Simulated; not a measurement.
The calculation's input:

```
crystal:
  lattice:
    - [9.0651089348, 0.0, 0.0]
    - [0.0, 6.41, 0.0]
    - [0.0, 0.0, 22.8961544674]
  atoms:
    - { symbol: Cd, position: [0.25, 0.5, 0.3494036525] }
    - { symbol: Cd, position: [0.75, 0.5, 0.3494036525] }
    - { symbol: Te, position: [0.5, 0.25, 0.3494036525] }
    - { symbol: Te, position: [0.0, 0.25, 0.3494036525] }
    - { symbol: Cd, position: [0.5, 0.0, 0.4483843454] }
    - { symbol: Cd, position: [0.0, 0.0, 0.4483843454] }
    - { symbol: Te, position: [0.75, 0.75, 0.4483843454] }
    - { symbol: Te, position: [0.25, 0.75, 0.4483843454] }
    - { symbol: Cd, position: [0.75, 0.5, 0.5473650383] }
    - { symbol: Cd, position: [0.25, 0.5, 0.5473650383] }
    - { symbol: Te, position: [0.0, 0.25, 0.5473650383] }
    - { symbol: Te, position: [0.5, 0.25, 0.5473650383] }
    - { symbol: "N", position: [0.1015904024, 0.1557186771, 0.674181094] }
    - { symbol: O, position: [0.0, 0.25, 0.658300698] }
hamiltonian:
  xc: pbe
  pseudopotentials: { kind: paw }
kpoints:
  mp_grid: { grid: [3, 4, 1] }
  band_path:
    path:
      - [0.0, 0.0, 0.0]
      - [-0.5, 0.0, 0.0]
      - [-0.5, -0.5, 0.0]
      - [0.0, -0.5, 0.0]
      - [0.0, 0.0, 0.0]
      - [-0.5, -0.5, 0.0]
    npoints: 10
scf:
  occupations: { method: fermi_dirac, width: 0.05 }
  n_extra_bands: 35
output:
  forces: true
  eigenvalues: true
  fatbands: true
  write_density: true
  write_potential: true
  elf: true
  volumetric_format: npy
efield:
  axis: 3
  dipole_correction: true
  ramp_width: 0.04
```

Launched as:

```sh
dft run input.yaml --threads 4 --pin off --max-ram 11264MiB --backend cpu --events-out ev --progress --plain --runs-dir out
```

Not relaxed (largest force component 1.2 eV/Å).

These are results of an electronic-structure code, Kohn-Sham DFT of a periodic cell, PBE, built-in PAW, not measurements.

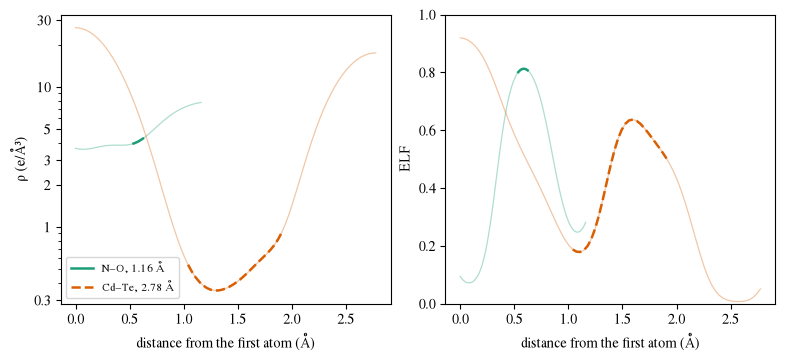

Cd₆Te₆NO (slab). Valence charge density (pseudo) and electron localisation function along straight lines between neighbouring atoms. Thin, pale parts lie inside the atomic spheres.

Core electrons are frozen (PAW), and the valence fields are smoothed inside the atomic spheres.

### Compare the contacts.

N–O (1.16 Å): ρ is about 4.1 e/Å³ halfway; the ELF peaks at about 0.80 between the atoms.
Cd–Te (2.78 Å): the density is about 0.36 e/Å³ at the midpoint; the ELF is about 0.45 at the midpoint and 0.20 at its lowest between the atoms.

Cost: the PBE band structure behind this (14 atoms in its input) took 9.6 min (wall time) on 4 threads of Arm Neoverse V1, with a peak memory of 7.4 GiB. The host was shared with other jobs. The program was a development build.
